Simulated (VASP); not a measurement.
The VASP input:

INCAR:
```
SYSTEM = NaI
PREC = Accurate ; ENCUT = 520
EDIFF = 1E-6 ; ISMEAR = -1
SIGMA = 0.05 ; LREAL = .False.
LASPH = .True. ; NELM = 80
ALGO = Normal ; ISIF = 2
LWAVE = .False. ; LCHARG = .False.
GGA = RP
```

KPOINTS:
```
regular mesh
0
Gamma
  7 7 7
  0 0 0
```

POSCAR:
```
NaI
1.0
    0.0000000000      3.2364000000      3.2364000000
    3.2364000000      0.0000000000      3.2364000000
    3.2364000000      3.2364000000      0.0000000000
I Na
1 1
Direct
    0.5000000000      0.5000000000      0.5000000000
    0.0000000000      0.0000000000      0.0000000000
```

KPOINTS_OPT:
```
path GXWKGLUWLK,UX
10
line-mode
reciprocal
 0.0000000000  0.0000000000  0.0000000000  G
 0.5000000000  0.0000000000  0.5000000000  X

 0.5000000000  0.0000000000  0.5000000000  X
 0.5000000000  0.2500000000  0.7500000000  W

 0.5000000000  0.2500000000  0.7500000000  W
 0.3750000000  0.3750000000  0.7500000000  K

 0.3750000000  0.3750000000  0.7500000000  K
 0.0000000000  0.0000000000  0.0000000000  G

 0.0000000000  0.0000000000  0.0000000000  G
 0.5000000000  0.5000000000  0.5000000000  L

 0.5000000000  0.5000000000  0.5000000000  L
 0.6250000000  0.2500000000  0.6250000000  U

 0.6250000000  0.2500000000  0.6250000000  U
 0.5000000000  0.2500000000  0.7500000000  W

 0.5000000000  0.2500000000  0.7500000000  W
 0.5000000000  0.5000000000  0.5000000000  L

 0.5000000000  0.5000000000  0.5000000000  L
 0.3750000000  0.3750000000  0.7500000000  K

 0.6250000000  0.2500000000  0.6250000000  U
 0.5000000000  0.0000000000  0.5000000000  X
```

System: rocksalt NaI, space group Fm-3m, 2 atoms in the primitive cell.

Level of theory: RPBE, VASP PAW PBE potentials, release 64 (I, Na_pv), no spin polarisation, no spin-orbit coupling, 7×7×7 k mesh, 520 eV cutoff, Fermi-Dirac smearing of 0.05 eV; code VASP.

What will the band structure and density of states look like? The path is Γ–X–W–K–Γ–L–U–W–L–K|U–X.

The material is gapped. The gap along this path is 3.90 eV and direct: both edges lie at Γ. Three bands meet at the valence-band top at Γ: it is triply degenerate (spin aside). The top valence band spans 0.9 eV and the lowest conduction band 2.5 eV. The direct gaps are 6.90 eV at W, 5.99 eV at K and 5.42 eV at X.

The PAW data sets were made with another functional. Spin-orbit coupling is left out, which matters for I. LDA, GGA and most meta-GGA functionals understate gaps.

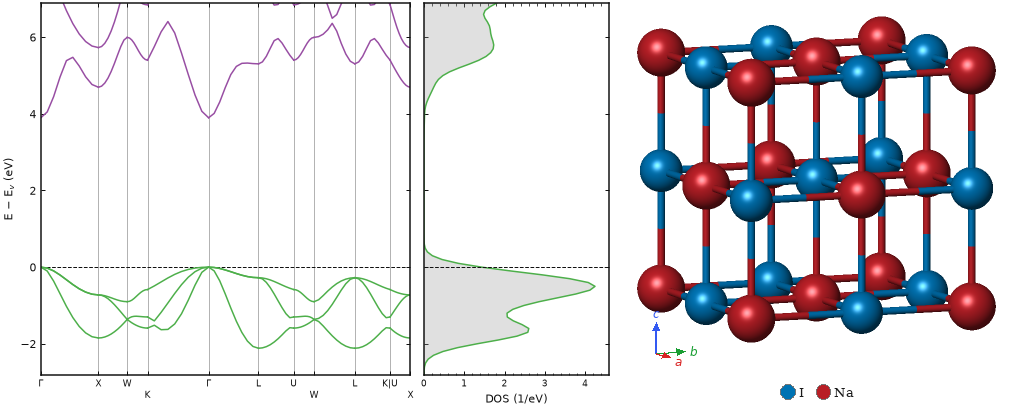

Band structure and density of states, beside the structure. Energies are counted from the top of the valence band. The DOS curve is built from the levels of the k mesh with Gaussians 0.55 eV wide, which also blur the band edges; ripples of that width can come from the mesh.

The RPBE band structure behind this (2 atoms in its input) took 35 s (wall time) on one MPI rank of AMD EPYC 9R45 (Zen 5). Launch command: `mpirun -np 1 vasp_std > vasp.out`. The host was shared, so the time is rough.
